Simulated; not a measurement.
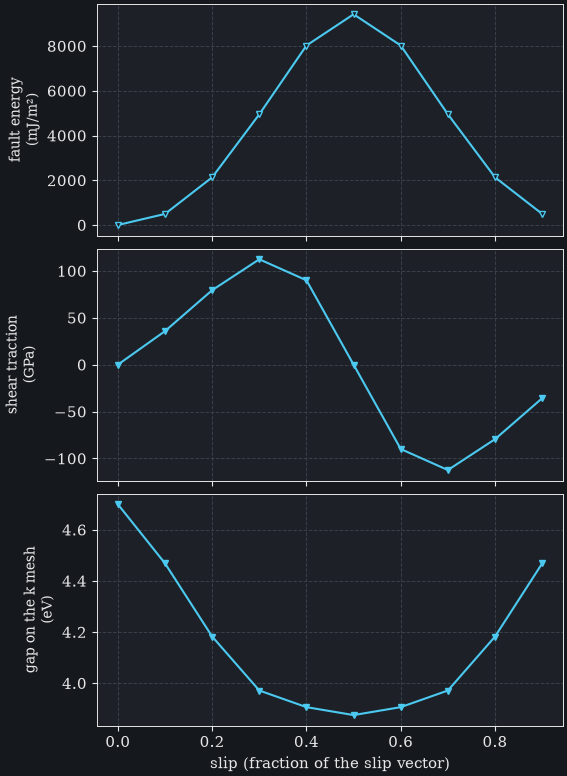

The figure shows the fault energy, shear traction and gap on the k mesh against slip for AlN, space group Fm-3m (No. 225).

Starting cell:
```
CELL_PARAMETERS angstrom
2.02262 -2.02262 0.00000
2.02262 0.00000 -2.02262
8.09048 8.09048 8.09048
ATOMIC_POSITIONS crystal
Al 0.66667 0.66667 0.29167
Al 0.00000 0.00000 0.12500
Al 0.33333 0.33333 0.45833
Al 0.66667 0.66667 0.79167
Al 0.00000 0.00000 0.62500
Al 0.33333 0.33333 0.95833
N 0.00000 0.00000 0.37500
N 0.33333 0.33333 0.20833
N 0.66667 0.66667 0.54167
N 0.00000 0.00000 0.87500
N 0.33333 0.33333 0.70833
N 0.66667 0.66667 0.04167
```

Computed with an electronic-structure code: rigid slide of a crystal across a plane by tilting cell vector c, one fault a cell, unrelaxed, by plane-wave density functional theory with PAW datasets, free energies less that of the undisturbed cell; scalar-relativistic. Level: PBEsol, no spin polarisation.

- wave cutoff: 420 eV
- k mesh: 9×9×2
- occupations: Gaussian
- smearing width: 0.05 eV
- k shift: (0, 0, 0) (mesh steps)
- start: relaxed
- height of the cut: 0 (fraction of cell vector c)
- slip vector: (1, 0) (multiples of cell vectors a and b)

The points at slip 0.6, 0.7, 0.8 and 0.9 follow from computed ones by symmetry.

Question: How high is the barrier to slip, and is there a metastable fault?

Answer: The highest fault energy among the points, a lower bound to the barrier to rigid slip along this vector, is 9420 mJ/m² at slip 0.5; no local minimum, hence no metastable fault, shows among the points.

Question: How does the shear traction vary with slip?

Answer: It goes from 0 GPa at slip 0.0 to −36 GPa at 0.9, not monotonically, with a high of 112 GPa at 0.3 and a low of −112 GPa at 0.7.

Question: Does the gap close anywhere in the range?

Answer: It stays open and runs from 4.699 eV at slip 0.0 to 4.468 eV at 0.9, with its least value, 3.875 eV, at 0.5.

Question: What does the calculation give for the spacing at cut?

Answer: 1.17 Å.

Note: odd k mesh can miss points on the zone edge.

Run times: 6 of the runs behind this (PBEsol single point; inputs of 12 atoms) took 2.6 to 17 s of wall time each (median 13 s), on 2 threads of Arm Neoverse V2. Launch command: `dft run input.yaml --threads 2 --pin off --max-ram 5120MiB --backend cpu --events-out ev --progress --plain --runs-dir out`. The hosts were shared, and the program was a development build.
